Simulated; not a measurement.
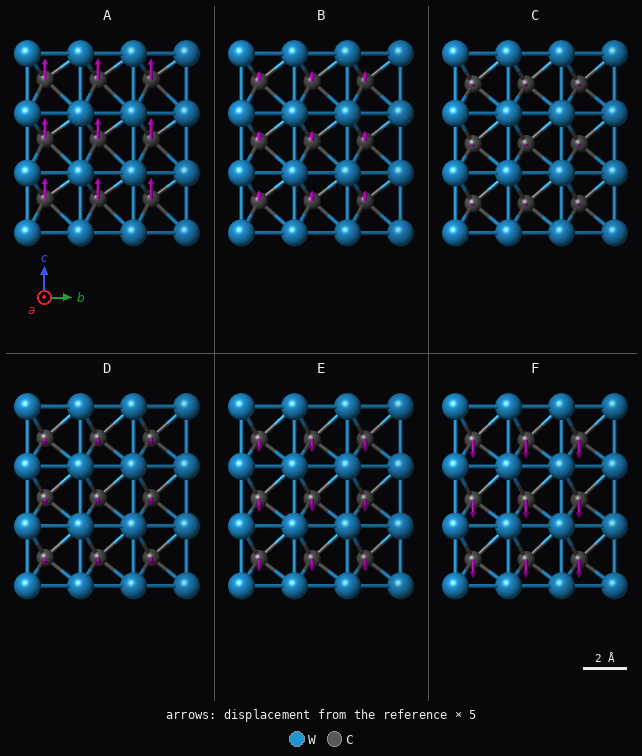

A scan of crystalline WC (P-6m2) along one coordinate. The picture is a ball-and-stick view of the cell of the calculation, repeated 2 × 3 × 3 with one cell outlined, seen along the a axis. Purple arrows: displacements from the reference.

All numbers below come from an electronic-structure code, DFT PBE, scalar-relativistic, plane waves, PAW. Set-up: plane-wave cutoff 420 eV; k-point mesh 18 × 18 × 16; occupations gaussian; smearing width 0.15 eV; no spin polarisation. Energies (free energies at the smearing named) are counted from the cell as listed in its source, which wasn't relaxed.

Q: What is being scanned?

A: The whole C sublattice is shifted rigidly, towards the nearest copy of atom 2 (C) at 2.829 Å, all else fixed. In the frames the displacement is −0.20 Å (A), −0.10 Å (B), 0.025 Å (C), 0.075 Å (D), 0.125 Å (E), 0.175 Å (F). Their energies are 304 meV/cell, 74 meV/cell, 5 meV/cell, 41 meV/cell, 116 meV/cell, 230 meV/cell.

Cost: 9 of the runs behind this (PBE single point; inputs of 2 atoms) took 3.2 to 7.7 s of wall time each (median 3.4 s), on one thread of AMD EPYC 9R45 (Zen 5) or Arm Neoverse V1. The hosts were shared, and the program was a development build.
